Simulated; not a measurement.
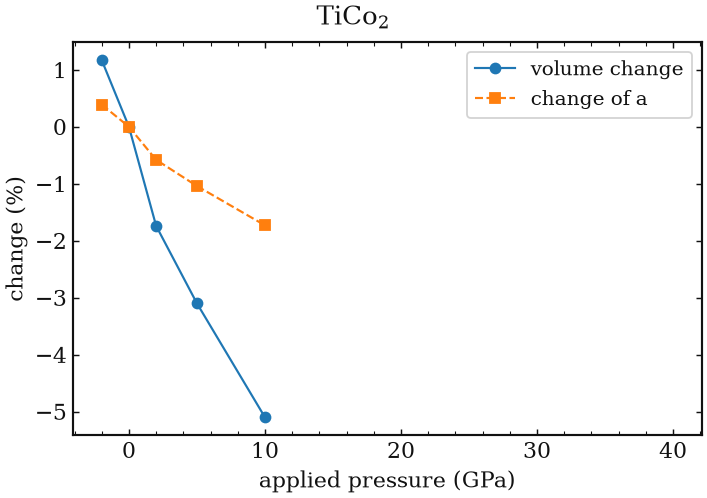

Plotted: volume change and change of a against applied pressure for TiCo₂, space group Fd-3m (No. 227).

Cell as given: a = 4.707 Å, b = 4.707 Å, c = 4.707 Å, α = 60.00°, β = 60.00°, γ = 60.00°; 6 atoms.

How it was computed, with an electronic-structure code: volume, enthalpy and cell of a crystal along a series of hydrostatic pressures at zero temperature, keeping its symmetry; changes are against the given cell; the k mesh follows the cell and the gap; plane waves with PAW datasets, Γ-centred k mesh. Level: PBE, collinear spin.

```json
{"setting": "wave cutoff", "value": "420 eV"}
{"setting": "occupations", "value": "Gaussian"}
{"setting": "k mesh at zero pressure", "value": "10×10×10"}
{"setting": "smearing width at zero pressure", "value": "0.1 eV"}
```

The change of b equals the change of a; the change of c equals the change of a.

The points at applied pressure 20 GPa and 40 GPa are left out of the plot. What values does the calculation give there?

```
applied pressure (GPa)  volume change (%)  change of a (%)
                    20              -8.51            -2.92
                    40             -13.87            -4.86
```

Caveats: starting moments lost.

Timing: 7 timed runs behind this (inputs of 6 atoms) took 2.1 to 4.4 min of wall time each (median 2.5 min), on one thread of Arm Neoverse V2 or Intel Xeon Platinum 8175M (Skylake/Cascade Lake). Of these: PBE cell relaxation, 2.7 min. The hosts were shared, and the program was a development build.
